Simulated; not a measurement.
System: ScF₃ (space group Pm-3m).

Calculation: plane-wave DFT, no spin polarisation; energies at scaled volumes of the given cell, shape and fractions fixed, counted from the fit's minimum, third-order Birch-Murnaghan fit. All runs: no spin polarisation.

k mesh 7×7×7; occupations Fermi–Dirac; smearing width 0.05 eV.

Settings that differ: PBE: density cutoff 4570 eV, wave cutoff 1140 eV, potentials PseudoDojo standard; BLYP + D4: density cutoff 1680 eV, wave cutoff 420 eV, potentials built-in PAW.

Describe the result: the energy against volume, with one curve for each functional. The cases: PBE; BLYP + D4.

The fitted equilibrium volumes, smallest first, are BLYP + D4 16.706, PBE 16.728 Å³/atom. The fitted bulk moduli, smallest first, are PBE 89.8, BLYP + D4 91.9 GPa.

PBE:
```
volume (Å³/atom)  energy (meV/atom)
           15.18              47.71
           15.50              28.77
           15.83              15.02
           16.15               5.97
           16.47               1.12
           16.80               0.08
           17.12               2.45
```

BLYP + D4:
```
volume (Å³/atom)  energy (meV/atom)
           15.18              47.28
           15.50              28.24
           15.83              14.62
           16.15               5.67
           16.47               0.97
           16.80               0.09
           17.12               2.82
```

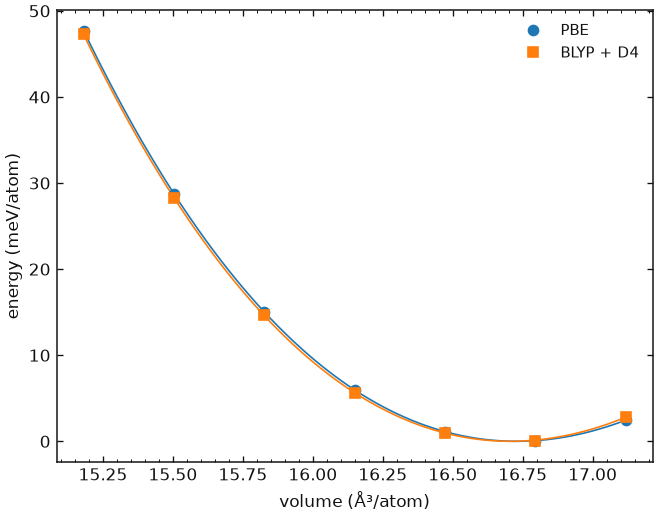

Limits of the calculation: the functional was run on potentials made for another functional (BLYP + D4).

Wall time of the runs with 4 atoms in the input: BLYP+D4 single point (7 runs), 0.76 to 0.99 s each; PBE single point (7 runs), 2 to 2.5 s each; BLYP+D4 equation of state, 6 s; PBE equation of state, 16 s. They ran on 2 threads of AMD EPYC 7R43 (Zen 3). Each time covers all that its run computed. The hosts were shared with other jobs. The program was a development build.
